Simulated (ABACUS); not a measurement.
# ScF$_{3}$: 7 runs along one coordinate

System: ScF$_{3}$ (Pm-3m, 4 atoms in the cell).
Method: Kohn-Sham DFT of a periodic cell, PBEsol, PseudoDojo NC SR 0.4.1 PBEsol standard, no spin polarisation (ABACUS 3.10.1).

The 7 runs differ only in the geometry, by an even scaling of the cell at fixed fractional positions. The structure derives from an entry of the Crystallography Open Database.

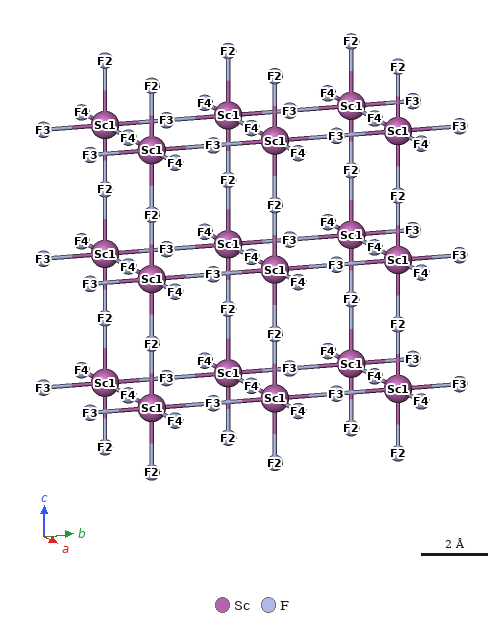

Figure 1. The structure of run 4 (ball-and-stick view of the cell of the calculation, repeated 1 × 2 × 2, seen slightly off an axis; bonded neighbours outside the cell are drawn too; atoms are numbered from 1 in the order of the input). An atom can appear more than once, as a periodic image.

**Input file of run 4**
```
INPUT_PARAMETERS
suffix              ScF3
calculation         scf
basis_type          pw
pseudo_dir          ./
symmetry            1
dft_functional      pbesol
ecutwfc             84
pseudo_rcut         7
nspin               1
nbands              20
ks_solver           dav
smearing_method     fd
smearing_sigma      0.00367493
scf_thr             1e-08
scf_nmax            100
mixing_type         broyden
mixing_beta         0.7
cal_force           1
cal_stress          1
kpar                4
```

**File STRU of run 4**
```
ATOMIC_SPECIES
Sc 44.9559 Sc.upf
F 18.9984 F.upf

LATTICE_CONSTANT
1.8897261246

LATTICE_VECTORS
4.0124500000 0.0000000000 0.0000000000
0.0000000000 4.0124500000 0.0000000000
0.0000000000 0.0000000000 4.0124500000

ATOMIC_POSITIONS
Direct

Sc
0.0
1
0.0000000000 0.0000000000 0.0000000000 1 1 1

F
0.0
3
0.0000000000 0.0000000000 0.5000000000 1 1 1
0.0000000000 0.5000000000 0.0000000000 1 1 1
0.5000000000 0.0000000000 0.0000000000 1 1 1
```

**File KPT of run 4**
```
K_POINTS
0
Gamma
7 7 7 0 0 0
```

Command:
```bash
OMP_NUM_THREADS=1 mpirun -np 4 abacus > log
```

Run 6 differs from it as follows:
```diff
-4.0124500000 0.0000000000 0.0000000000
-0.0000000000 4.0124500000 0.0000000000
-0.0000000000 0.0000000000 4.0124500000
+4.0652514499 0.0000000000 0.0000000000
+0.0000000000 4.0652514499 0.0000000000
+0.0000000000 0.0000000000 4.0652514499
```

**Results, with one run withheld**

```csv
run,volume per atom (Å³),"free energy per atom, from the lowest run given (meV)",pressure (GPa),gap on the mesh (eV)
1,15.181,21.93,7.28,6.66
2,15.504,9.87,4.70,6.56
3,15.827,2.73,2.40,6.45
4,16.150,0.00,0.33,6.35
5,16.473,1.23,−1.53,6.24
6,16.796,?,?,?
7,17.119,13.98,−4.70,6.04
```

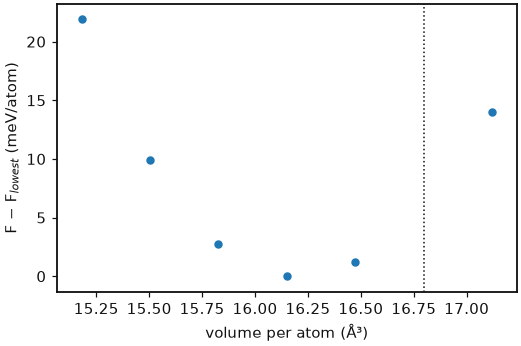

Figure 2. Free energy per atom of the runs given; the dotted line marks run 6.

What should run 6 give?

A cubic polynomial in V^(−2/3) (the Birch–Murnaghan form), fitted to the 6 runs given, misses them by under 0.01 meV per atom. With x = V^(−2/3) − 0.15735 Å⁻², it reads F = 0.58901 + 1081.6 x + 4.529e+05 x² + 6.208e+05 x³ (meV per atom). At run 6 it gives 6.01 meV per atom, and the run itself gives 6.01. The slope of the fit gives a pressure −dF/dV of −3.19 GPa there, and the run prints −3.21 GPa. The fit has its minimum at 16.206 Å³ per atom, where V d²F/dV² gives 96.6 GPa: the bulk modulus at this level, since symmetry fixes the shape and the positions. The gap on the mesh goes, without turning, from 6.66 eV in run 1 to 6.04 eV in run 7; run 6 has 6.14 eV. These are gaps of this functional on this mesh, which can miss the band edges; they aren't the measured gap.

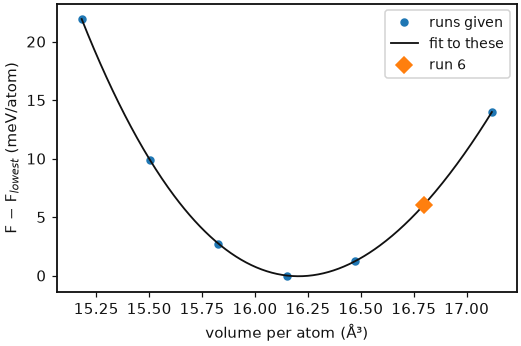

Figure 3. The fit and the withheld run.

**Some lines of the output (run 6)**
```
[...]
 E_Fermi        0.4676542149         6.3627620166
 E_Fermi        0.3215479248         4.3748839579
 E_Fermi        0.4049665323         5.5098523385
 E_Fermi        0.1856792629         2.5262959762
 E_Fermi        0.1932091616         2.6287455042
 E_Fermi        0.1957137404         2.6628220464
 E_Fermi        0.1951421678         2.6550454018
 E_Fermi        0.1955125312         2.6600844544
 E_KS(sigma->0) -244.6621888489      -3328.7998534973
 E_Fermi        0.1956187940         2.6615302344
 final etot is -3328.7998535 eV
 EFERMI = 2.6615302344 eV
 TOTAL-PRESSURE: -32.051000 KBAR
 !FINAL_ETOT_IS -3328.7998534972603011 eV
```

Cost: 7 timed runs behind this (PBEsol equation of state; inputs of 4 atoms) took 8 to 8.8 s of wall time each (median 8.2 s), on 4 MPI ranks of Intel Xeon Platinum 8488C (Sapphire Rapids). The hosts were shared, so the times are rough.
